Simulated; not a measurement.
A periodic structure is given below.

```yaml
crystal:
  lattice:
    - [2.93710, 0.00000, 0.00000]
    - [0.00000, 2.93710, 0.00000]
    - [0.00000, 0.00000, 7.93789]
  atoms:
    - { symbol: Al, position: [0.50000, 0.50000, 0.16218] }
    - { symbol: Al, position: [0.00000, 0.00000, 0.33782] }
    - { symbol: Ru, position: [0.00000, 0.00000, 0.00000] }
    - { symbol: Al, position: [0.00000, 0.00000, 0.66218] }
    - { symbol: Al, position: [0.50000, 0.50000, 0.83782] }
    - { symbol: Ru, position: [0.50000, 0.50000, 0.50000] }
```

What would you see if this were drawn?

Answer. Its composition is Al2Ru. The lattice is body-centred tetragonal and the space group I4/mmm (No. 139). Content of the cell: 4 Al, 2 Ru (Z = 2). By contacts within bonding range, the coordination numbers are Al 10 and Ru 10. Some metal-metal contacts may not be counted.

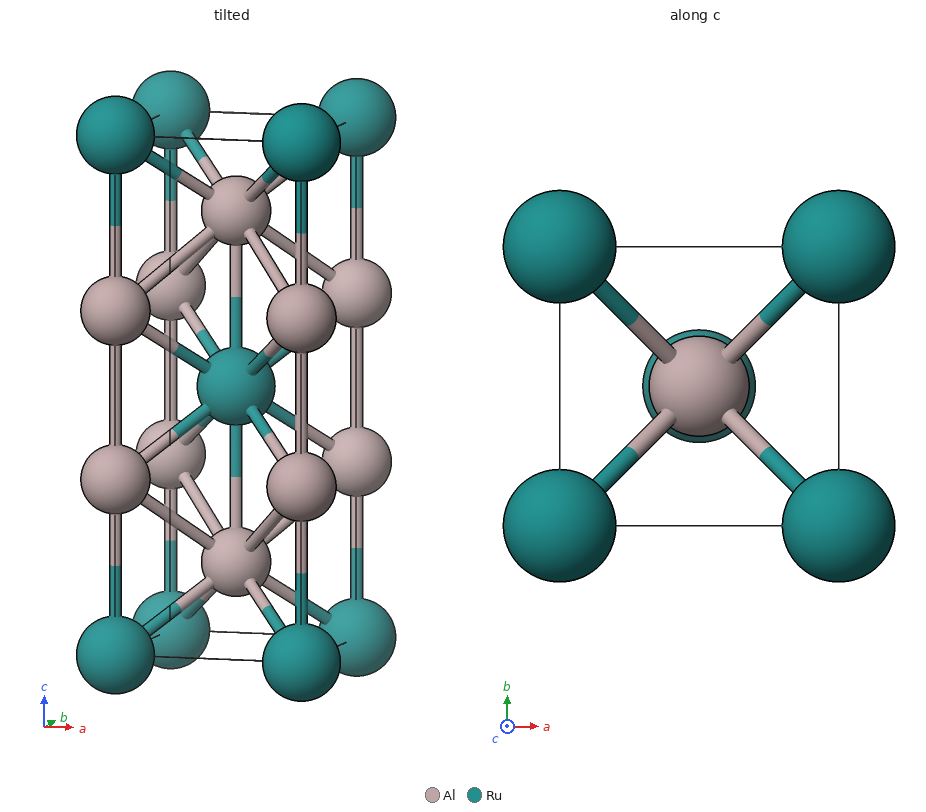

Drawn in the ball-and-stick manner and seen slightly off an axis and along the c axis. Thin lines show the conventional unit cell, with boundary atoms drawn in all their periodic places. Colours: aluminium light grey, ruthenium teal.

The model was built from a structure listed in the Materials Project. It was relaxed with the program, DFT r2SCAN, scalar-relativistic, plane waves, PAW under a constraint or pressure on the cell, so some stress remains.

At this level of theory the cell isn't at rest (compressed, at 50 GPa), so its distances can differ from those at equilibrium, the more so the softer the solid.

Run time: the run behind this (3 atoms in its input) took 3.4 min of wall time on one thread of Intel Xeon Platinum 8375C (Ice Lake), with a peak memory of 0.84 GiB. Launch command: `dft run input.yaml --threads 1 --pin off --max-ram 2560MiB --backend cpu --events-out ev --progress --plain --runs-dir out`. The host was shared, and the program was a development build.
